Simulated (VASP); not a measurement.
**Electronic-structure run of MoS2 (part 3 of 3)**

The same run, continued: MoS2 (slab, 9 atoms in the cell); Kohn-Sham DFT of a periodic cell, PBE with D3(BJ), spin-orbit coupling, VASP PAW PBE potentials, recommended, no spin polarisation (VASP 6.6.1); cutoff 520 eV, 12×12×1 k-mesh, Gaussian smearing of 0.03 eV. The structure derives from an entry of the Crystallography Open Database.

Geometry of the input (Å; fractional positions):
```
3.1504  0.0000  0.0000
-1.5752  2.7283  0.0000
0.0000  0.0000  33.4543
S  0.3333  0.6667  0.2720
S  0.3333  0.6667  0.3656
S  0.6667  0.3333  0.4532
S  0.6667  0.3333  0.5468
S  0.3333  0.6667  0.6344
S  0.3333  0.6667  0.7280
Mo 0.6667  0.3333  0.3188
Mo 0.3333  0.6667  0.5000
Mo 0.6667  0.3333  0.6812
```

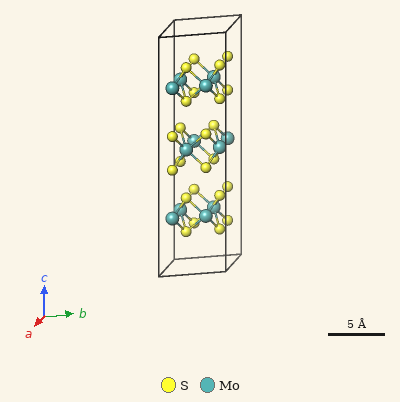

*The structure as given in the input (ball-and-stick view of the 2 × 2 repeat of the cell, with the vacuum cut short, seen slightly off an axis).*

Parts of OUTCAR, continued
```
     61      -1.1239      1.00000
     62      -1.1085      1.00000
     63      -1.0847      1.00000
     64      -1.0133      1.00000
     65      -0.9962      1.00000
     66      -0.9782      1.00000
     67      -0.2598      1.00000
     68      -0.2570      1.00000
     69      -0.1978      1.00000
     70      -0.1762      1.00000
     71      -0.0987      1.00000
     72      -0.0951      1.00000
     73       0.4165      1.00000
     74       0.4252      1.00000
     75       0.4311      1.00000
     76       0.5134      1.00000
     77       0.5232      1.00000
     78       0.5259      1.00000
     79       2.9677      0.00000
     80       2.9726      0.00000
     81       3.2265      0.00000
     82       3.2963      0.00000
     83       3.6039      0.00000
     84       3.6066      0.00000
     85       3.8501      0.00000
     86       3.8584      0.00000
     87       3.8858      0.00000
     88       3.8862      0.00000
     89       3.9410      0.00000
     90       3.9446      0.00000

 [... further k-points ...]

 [bands above 90 left out]

------------------------ aborting loop because EDIFF is reached ----------------------------------------

 Edisp (eV)   -3.56116

 E8    (eV) :    -1.4693

  FORCE on cell =-STRESS in cart. coord.  units (eV):
  Direction    XX          YY          ZZ          XY          YZ          ZX
  --------------------------------------------------------------------------------------
  -------------------------------------------------------------------------------------
  Total      -0.00293    -0.00293    -0.07407     0.00000    -0.00000     0.00000
  in kB      -0.01633    -0.01633    -0.41273     0.00000    -0.00000     0.00000
  external pressure =       -0.15 kB  Pullay stress =        0.00 kB

 VOLUME and BASIS-vectors are now :
 -----------------------------------------------------------------------------
  energy-cutoff  :      520.00
  volume of cell :      287.54
      direct lattice vectors                 reciprocal lattice vectors
     3.150359900  0.000000000  0.000000000     0.317424051  0.183264861  0.000000000
    -1.575179950  2.728291700  0.000000000     0.000000000  0.366529723  0.000000000
     0.000000000  0.000000000 33.454296000     0.000000000  0.000000000  0.029891527

 POSITION                                       TOTAL-FORCE (eV/Angst)
 -----------------------------------------------------------------------------------
     -0.00000      1.81886      9.09876         0.000000      0.000000     -0.002963
     -0.00000      1.81886     12.23179        -0.000000      0.000000      0.006921
      1.57518      0.90943     15.16216        -0.000000      0.000000     -0.005956
      1.57518      0.90943     18.29213        -0.000000      0.000000      0.005956
     -0.00000      1.81886     21.22251        -0.000000      0.000000     -0.006921
     -0.00000      1.81886     24.35554         0.000000      0.000000      0.002963
      1.57518      0.90943     10.66610         0.000000     -0.000000     -0.000785
     -0.00000      1.81886     16.72715        -0.000000      0.000000      0.000000
      1.57518      0.90943     22.78820         0.000000     -0.000000      0.000785
 -----------------------------------------------------------------------------------
    total drift:                               -0.000013      0.000008     -0.000000

  FREE ENERGIE OF THE ION-ELECTRON SYSTEM (eV)
  ---------------------------------------------------
  free  energy   TOTEN  =       -69.2516457089 eV

  energy  without entropy=      -69.2516457089  energy(sigma->0) =      -69.25164571

 vacuum level on the upper side and lower side of the slab         7.109         7.109

 Spin-Orbit-Coupling matrix elements

 Ion:    1  E_soc:     -0.0022439
 l=   1
     0.0000000    -0.0003604    -0.0004012
    -0.0003604     0.0000000    -0.0003604
    -0.0004012    -0.0003604     0.0000000
 l=   2
     0.0000000     0.0000000     0.0000000     0.0000000     0.0000000
     0.0000000     0.0000000     0.0000000     0.0000000     0.0000000
     0.0000000     0.0000000     0.0000000     0.0000000     0.0000000
     0.0000000     0.0000000     0.0000000     0.0000000     0.0000000
     0.0000000     0.0000000     0.0000000     0.0000000     0.0000000
 l=   3
     0.0000000     0.0000000     0.0000000     0.0000000     0.0000000     0.0000000     0.0000000
     0.0000000     0.0000000     0.0000000     0.0000000     0.0000000     0.0000000     0.0000000
     0.0000000     0.0000000     0.0000000     0.0000000     0.0000000     0.0000000     0.0000000
     0.0000000     0.0000000     0.0000000     0.0000000     0.0000000     0.0000000     0.0000000
     0.0000000     0.0000000     0.0000000     0.0000000     0.0000000     0.0000000     0.0000000
     0.0000000     0.0000000     0.0000000     0.0000000     0.0000000     0.0000000     0.0000000
     0.0000000     0.0000000     0.0000000     0.0000000     0.0000000     0.0000000     0.0000000

 Ion:    2  E_soc:     -0.0022602
 l=   1
     0.0000000    -0.0003648    -0.0004006
    -0.0003648     0.0000000    -0.0003648
    -0.0004006    -0.0003648     0.0000000
 l=   2
     0.0000000     0.0000000     0.0000000     0.0000000     0.0000000
     0.0000000     0.0000000     0.0000000     0.0000000     0.0000000
     0.0000000     0.0000000     0.0000000     0.0000000     0.0000000
     0.0000000     0.0000000     0.0000000     0.0000000     0.0000000
     0.0000000     0.0000000     0.0000000     0.0000000     0.0000000
 l=   3
     0.0000000     0.0000000     0.0000000     0.0000000     0.0000000     0.0000000     0.0000000
     0.0000000     0.0000000     0.0000000     0.0000000     0.0000000     0.0000000     0.0000000
     0.0000000     0.0000000     0.0000000     0.0000000     0.0000000     0.0000000     0.0000000
     0.0000000     0.0000000     0.0000000     0.0000000     0.0000000     0.0000000     0.0000000
     0.0000000     0.0000000     0.0000000     0.0000000     0.0000000     0.0000000     0.0000000
     0.0000000     0.0000000     0.0000000     0.0000000     0.0000000     0.0000000     0.0000000
     0.0000000     0.0000000     0.0000000     0.0000000     0.0000000     0.0000000     0.0000000

 Ion:    3  E_soc:     -0.0022621
 l=   1
     0.0000000    -0.0003661    -0.0003989
    -0.0003661     0.0000000    -0.0003661
    -0.0003989    -0.0003661     0.0000000
 l=   2
     0.0000000     0.0000000     0.0000000     0.0000000     0.0000000
     0.0000000     0.0000000     0.0000000     0.0000000     0.0000000
     0.0000000     0.0000000     0.0000000     0.0000000     0.0000000
     0.0000000     0.0000000     0.0000000     0.0000000     0.0000000
     0.0000000     0.0000000     0.0000000     0.0000000     0.0000000
 l=   3
     0.0000000     0.0000000     0.0000000     0.0000000     0.0000000     0.0000000     0.0000000
     0.0000000     0.0000000     0.0000000     0.0000000     0.0000000     0.0000000     0.0000000
     0.0000000     0.0000000     0.0000000     0.0000000     0.0000000     0.0000000     0.0000000
     0.0000000     0.0000000     0.0000000     0.0000000     0.0000000     0.0000000     0.0000000
     0.0000000     0.0000000     0.0000000     0.0000000     0.0000000     0.0000000     0.0000000
     0.0000000     0.0000000     0.0000000     0.0000000     0.0000000     0.0000000     0.0000000
     0.0000000     0.0000000     0.0000000     0.0000000     0.0000000     0.0000000     0.0000000

 Ion:    4  E_soc:     -0.0022621
 l=   1
     0.0000000    -0.0003661    -0.0003989
    -0.0003661     0.0000000    -0.0003661
    -0.0003989    -0.0003661     0.0000000
 l=   2
     0.0000000     0.0000000     0.0000000     0.0000000     0.0000000
     0.0000000     0.0000000     0.0000000     0.0000000     0.0000000
     0.0000000     0.0000000     0.0000000     0.0000000     0.0000000
     0.0000000     0.0000000     0.0000000     0.0000000     0.0000000
     0.0000000     0.0000000     0.0000000     0.0000000     0.0000000
 l=   3
     0.0000000     0.0000000     0.0000000     0.0000000     0.0000000     0.0000000     0.0000000
     0.0000000     0.0000000     0.0000000     0.0000000     0.0000000     0.0000000     0.0000000
     0.0000000     0.0000000     0.0000000     0.0000000     0.0000000     0.0000000     0.0000000
     0.0000000     0.0000000     0.0000000     0.0000000     0.0000000     0.0000000     0.0000000
     0.0000000     0.0000000     0.0000000     0.0000000     0.0000000     0.0000000     0.0000000
     0.0000000     0.0000000     0.0000000     0.0000000     0.0000000     0.0000000     0.0000000
     0.0000000     0.0000000     0.0000000     0.0000000     0.0000000     0.0000000     0.0000000

 Ion:    5  E_soc:     -0.0022602
 l=   1
     0.0000000    -0.0003648    -0.0004006
    -0.0003648     0.0000000    -0.0003648
    -0.0004006    -0.0003648     0.0000000
 l=   2
     0.0000000     0.0000000     0.0000000     0.0000000     0.0000000
     0.0000000     0.0000000     0.0000000     0.0000000     0.0000000
     0.0000000     0.0000000     0.0000000     0.0000000     0.0000000
     0.0000000     0.0000000     0.0000000     0.0000000     0.0000000
     0.0000000     0.0000000     0.0000000     0.0000000     0.0000000
 l=   3
     0.0000000     0.0000000     0.0000000     0.0000000     0.0000000     0.0000000     0.0000000
     0.0000000     0.0000000     0.0000000     0.0000000     0.0000000     0.0000000     0.0000000
     0.0000000     0.0000000     0.0000000     0.0000000     0.0000000     0.0000000     0.0000000
     0.0000000     0.0000000     0.0000000     0.0000000     0.0000000     0.0000000     0.0000000
     0.0000000     0.0000000     0.0000000     0.0000000     0.0000000     0.0000000     0.0000000
     0.0000000     0.0000000     0.0000000     0.0000000     0.0000000     0.0000000     0.0000000
     0.0000000     0.0000000     0.0000000     0.0000000     0.0000000     0.0000000     0.0000000

 Ion:    6  E_soc:     -0.0022439
 l=   1
     0.0000000    -0.0003604    -0.0004012
    -0.0003604     0.0000000    -0.0003604
    -0.0004012    -0.0003604     0.0000000
 l=   2
     0.0000000     0.0000000     0.0000000     0.0000000     0.0000000
     0.0000000     0.0000000     0.0000000     0.0000000     0.0000000
     0.0000000     0.0000000     0.0000000     0.0000000     0.0000000
     0.0000000     0.0000000     0.0000000     0.0000000     0.0000000
     0.0000000     0.0000000     0.0000000     0.0000000     0.0000000
 l=   3
     0.0000000     0.0000000     0.0000000     0.0000000     0.0000000     0.0000000     0.0000000
     0.0000000     0.0000000     0.0000000     0.0000000     0.0000000     0.0000000     0.0000000
     0.0000000     0.0000000     0.0000000     0.0000000     0.0000000     0.0000000     0.0000000
     0.0000000     0.0000000     0.0000000     0.0000000     0.0000000     0.0000000     0.0000000
     0.0000000     0.0000000     0.0000000     0.0000000     0.0000000     0.0000000     0.0000000
     0.0000000     0.0000000     0.0000000     0.0000000     0.0000000     0.0000000     0.0000000
     0.0000000     0.0000000     0.0000000     0.0000000     0.0000000     0.0000000     0.0000000

 Ion:    7  E_soc:     -0.1917855
 l=   1
     0.0000000    -0.0294218    -0.0294603
    -0.0294218     0.0000000    -0.0294218
    -0.0294603    -0.0294218     0.0000000
 l=   2
     0.0000000    -0.0004800     0.0000000    -0.0004800    -0.0021549
    -0.0004800     0.0000000    -0.0015551    -0.0004037    -0.0004800
     0.0000000    -0.0015551     0.0000000    -0.0015551     0.0000000
    -0.0004800    -0.0004037    -0.0015551     0.0000000    -0.0004800
    -0.0021549    -0.0004800     0.0000000    -0.0004800     0.0000000
 l=   3
     0.0000000     0.0000000     0.0000000     0.0000000     0.0000000     0.0000000     0.0000000
     0.0000000     0.0000000     0.0000000     0.0000000     0.0000000     0.0000000     0.0000000
     0.0000000     0.0000000     0.0000000     0.0000000     0.0000000     0.0000000     0.0000000
     0.0000000     0.0000000     0.0000000     0.0000000     0.0000000     0.0000000     0.0000000
     0.0000000     0.0000000     0.0000000     0.0000000     0.0000000     0.0000000     0.0000000
     0.0000000     0.0000000     0.0000000     0.0000000     0.0000000     0.0000000     0.0000000
     0.0000000     0.0000000     0.0000000     0.0000000     0.0000000     0.0000000     0.0000000

 Ion:    8  E_soc:     -0.1918609
 l=   1
     0.0000000    -0.0294282    -0.0294647
    -0.0294282     0.0000000    -0.0294282
    -0.0294647    -0.0294282     0.0000000
 l=   2
     0.0000000    -0.0004823     0.0000000    -0.0004823    -0.0021492
    -0.0004823     0.0000000    -0.0015635    -0.0004040    -0.0004823
     0.0000000    -0.0015635     0.0000000    -0.0015635     0.0000000
    -0.0004823    -0.0004040    -0.0015635     0.0000000    -0.0004823
    -0.0021492    -0.0004823     0.0000000    -0.0004823     0.0000000
 l=   3
     0.0000000     0.0000000     0.0000000     0.0000000     0.0000000     0.0000000     0.0000000
     0.0000000     0.0000000     0.0000000     0.0000000     0.0000000     0.0000000     0.0000000
     0.0000000     0.0000000     0.0000000     0.0000000     0.0000000     0.0000000     0.0000000
     0.0000000     0.0000000     0.0000000     0.0000000     0.0000000     0.0000000     0.0000000
     0.0000000     0.0000000     0.0000000     0.0000000     0.0000000     0.0000000     0.0000000
     0.0000000     0.0000000     0.0000000     0.0000000     0.0000000     0.0000000     0.0000000
     0.0000000     0.0000000     0.0000000     0.0000000     0.0000000     0.0000000     0.0000000

 Ion:    9  E_soc:     -0.1917855
 l=   1
     0.0000000    -0.0294218    -0.0294603
    -0.0294218     0.0000000    -0.0294218
    -0.0294603    -0.0294218     0.0000000
 l=   2
     0.0000000    -0.0004800     0.0000000    -0.0004800    -0.0021549
    -0.0004800     0.0000000    -0.0015551    -0.0004037    -0.0004800
     0.0000000    -0.0015551     0.0000000    -0.0015551     0.0000000
    -0.0004800    -0.0004037    -0.0015551     0.0000000    -0.0004800
    -0.0021549    -0.0004800     0.0000000    -0.0004800     0.0000000
 l=   3
     0.0000000     0.0000000     0.0000000     0.0000000     0.0000000     0.0000000     0.0000000
     0.0000000     0.0000000     0.0000000     0.0000000     0.0000000     0.0000000     0.0000000
     0.0000000     0.0000000     0.0000000     0.0000000     0.0000000     0.0000000     0.0000000
     0.0000000     0.0000000     0.0000000     0.0000000     0.0000000     0.0000000     0.0000000
     0.0000000     0.0000000     0.0000000     0.0000000     0.0000000     0.0000000     0.0000000
     0.0000000     0.0000000     0.0000000     0.0000000     0.0000000     0.0000000     0.0000000
     0.0000000     0.0000000     0.0000000     0.0000000     0.0000000     0.0000000     0.0000000

 total charge

# of ion       s       p       d       tot
------------------------------------------
    1        1.364   2.344   0.000   3.707
    2        1.365   2.343   0.000   3.709
    3        1.366   2.343   0.000   3.709
    4        1.366   2.343   0.000   3.709
    5        1.365   2.343   0.000   3.709
    6        1.364   2.344   0.000   3.707
    7        2.293   6.227   3.962  12.482
    8        2.294   6.227   3.966  12.486
    9        2.293   6.227   3.962  12.482
--------------------------------------------------
tot         15.070  32.741  11.889  59.700

 magnetization (x)

# of ion       s       p       d       tot
------------------------------------------
    1        0.000   0.000   0.000   0.000
    2        0.000   0.000   0.000   0.000
    3       -0.000   0.000   0.000   0.000
    4        0.000  -0.000   0.000  -0.000
    5       -0.000  -0.000   0.000  -0.000
    6       -0.000  -0.000   0.000  -0.000
    7       -0.000   0.000  -0.000  -0.000
    8        0.000   0.000  -0.000  -0.000
    9        0.000  -0.000   0.000   0.000
--------------------------------------------------
tot         -0.000   0.000  -0.000   0.000

 magnetization (y)

# of ion       s       p       d       tot
------------------------------------------
    1        0.000   0.000   0.000   0.000
    2        0.000   0.000   0.000   0.000
    3        0.000   0.000   0.000   0.000
    4        0.000   0.000   0.000   0.000
    5        0.000   0.000   0.000   0.000
    6        0.000   0.000   0.000   0.000
    7        0.000   0.000   0.000   0.000
    8        0.000   0.000  -0.000  -0.000
    9        0.000   0.000   0.000   0.000
--------------------------------------------------
tot          0.000   0.000   0.000   0.000

 magnetization (z)

# of ion       s       p       d       tot
------------------------------------------
    1        0.000  -0.000   0.000  -0.000
    2        0.000  -0.000   0.000  -0.000
    3       -0.000   0.000   0.000   0.000
    4       -0.000   0.000   0.000   0.000
    5       -0.000  -0.000   0.000  -0.000
    6        0.000  -0.000   0.000  -0.000
    7        0.000  -0.000  -0.000  -0.000
    8        0.000   0.000   0.000   0.000
    9       -0.000  -0.000  -0.000  -0.000
--------------------------------------------------
tot          0.000  -0.000  -0.000  -0.000
```

CONTCAR
```
MoS2
   1.00000000000000
     3.1503598999000002    0.0000000000000000    0.0000000000000000
    -1.5751799500000001    2.7282916999000002    0.0000000000000000
     0.0000000000000000    0.0000000000000000   33.4542959999999994
  S               Mo
     6     3
Direct
     0.3333333300000021    0.6666666699999979    0.2719756864358089
     0.3333333300000021    0.6666666699999979    0.3656268187180984
     0.6666666699999979    0.3333333300000021    0.4532201983573216
     0.6666666699999979    0.3333333300000021    0.5467798016426784
     0.3333333300000021    0.6666666699999979    0.6343731812819016
     0.3333333300000021    0.6666666699999979    0.7280243135641911
     0.6666666699999979    0.3333333300000021    0.3188259796683468
     0.3333333300000021    0.6666666699999979    0.5000000000000000
     0.6666666699999979    0.3333333300000021    0.6811740203316532

  0.00000000E+00  0.00000000E+00  0.00000000E+00
  0.00000000E+00  0.00000000E+00  0.00000000E+00
  0.00000000E+00  0.00000000E+00  0.00000000E+00
  0.00000000E+00  0.00000000E+00  0.00000000E+00
  0.00000000E+00  0.00000000E+00  0.00000000E+00
  0.00000000E+00  0.00000000E+00  0.00000000E+00
  0.00000000E+00  0.00000000E+00  0.00000000E+00
  0.00000000E+00  0.00000000E+00  0.00000000E+00
  0.00000000E+00  0.00000000E+00  0.00000000E+00
```

Cost: the PBE+D3(BJ) band structure with spin-orbit coupling behind this (9 atoms in its input) took 32 min (wall time) on 4 MPI ranks of Intel Xeon Platinum 8488C (Sapphire Rapids). Launch command: `mpirun -np 4 vasp_ncl > vasp.out`. The host was shared, so the time is rough.
